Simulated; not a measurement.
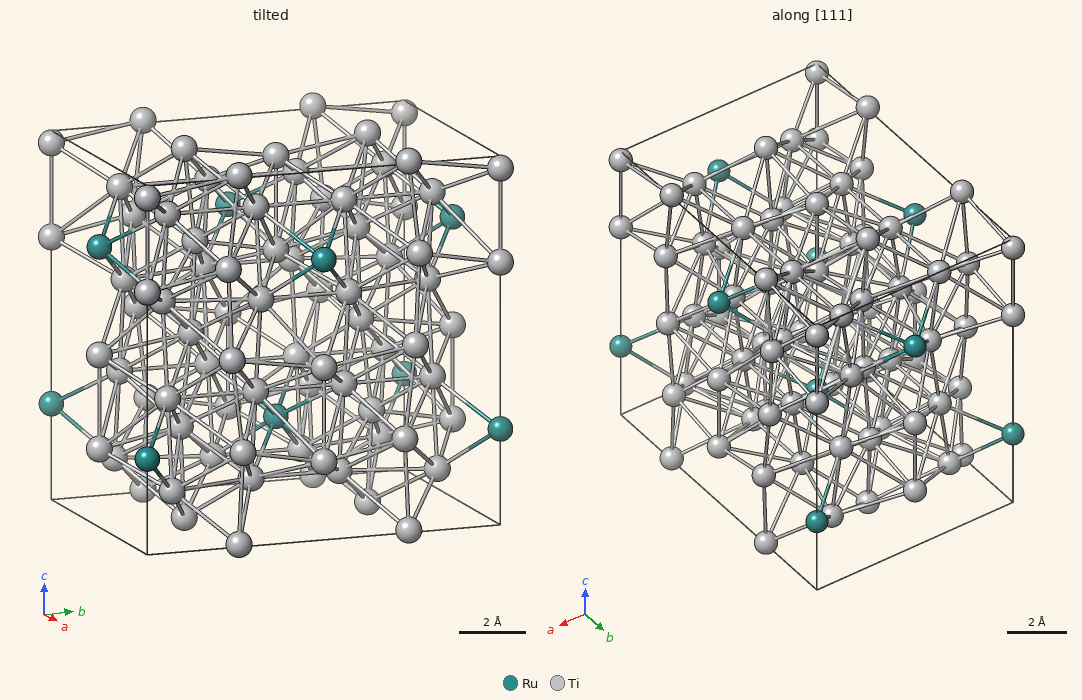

Structure drawing (ball-and-stick), viewed slightly off an axis and along [111]. The lines enclose the conventional unit cell; boundary atoms appear with their images.

- It has the composition Ti14Ru.
- It belongs to space group Fmm2 (No. 42) and has a face-centred orthorhombic lattice.
- The cell comprises 4 formula units: 56 Ti, 4 Ru.
- Counting contacts within bonding distance, the coordination numbers are Ti 11 and Ru 8. Some metal-metal contacts may not be counted.

It goes back to a structure as deposited in the Crystallography Open Database, repeated into a supercell with a point defect put in. Earlier steps of the study may have refined or changed the cell and positions. The program was used for an electronic-structure calculation on it.

Time and hardware: a run of the PBE path search behind this (15 atoms in its input) took 28 min on 4 threads of Arm Neoverse V1, with a peak memory of 4.1 GiB. The host was shared with other jobs. The program was a development build.
